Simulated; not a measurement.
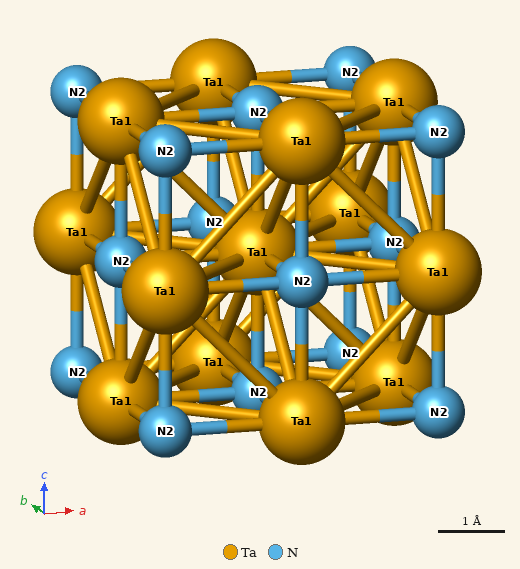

This is a symmetric starting cell of TaN. Style: ball-and-stick. Shown: the conventional cell (4 times the calculation's cell), slightly off an axis. Lengths and directions refer to the drawn axes.

All numbers below come from an electronic-structure code, DFT PBE, scalar-relativistic, plane waves, PAW. Settings: plane-wave cutoff 420 eV; k-point mesh 16 × 16 × 16; occupations gaussian; smearing width 0.1 eV; no spin polarisation.

Now this is done to it. All lengths are scaled by +2.5 % (volume +7.7 %), the atoms keeping their fractional coordinates. No relaxation follows. The starting cell wasn't computed here and needn't be at equilibrium, so the pressure needn't be due to the change alone.

Predict the response.

Answer. Near-neighbour distances before and after: Ta–Ta 3.082 → 3.159 Å, N–Ta 2.179 → 2.234 Å. The space group stays Fm-3m (No. 225). The pressure is −10.4 GPa (not all of it need come from the change, since the unchanged cell can be under pressure at this level too). All forces vanish by symmetry.

The changed structure in the same view:

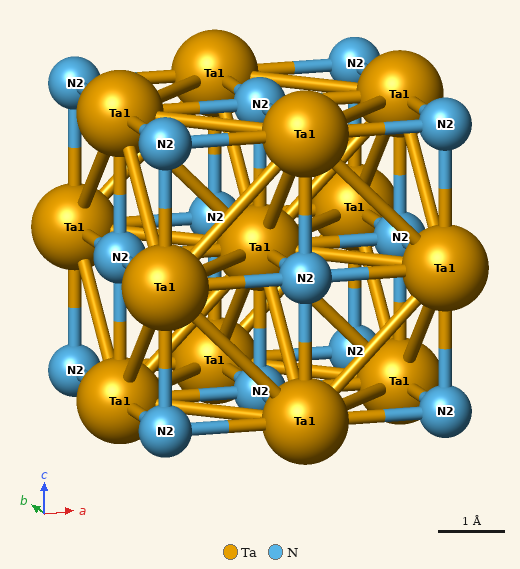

Cost: the PBE single point behind this (2 atoms in its input) took 9.3 s of wall time on one thread (processor not recorded). The command was `dft run input.yaml --threads 1 --pin off --max-ram 1331MiB --backend cpu --events-out ev --progress --plain --runs-dir out`. The program was a development build.
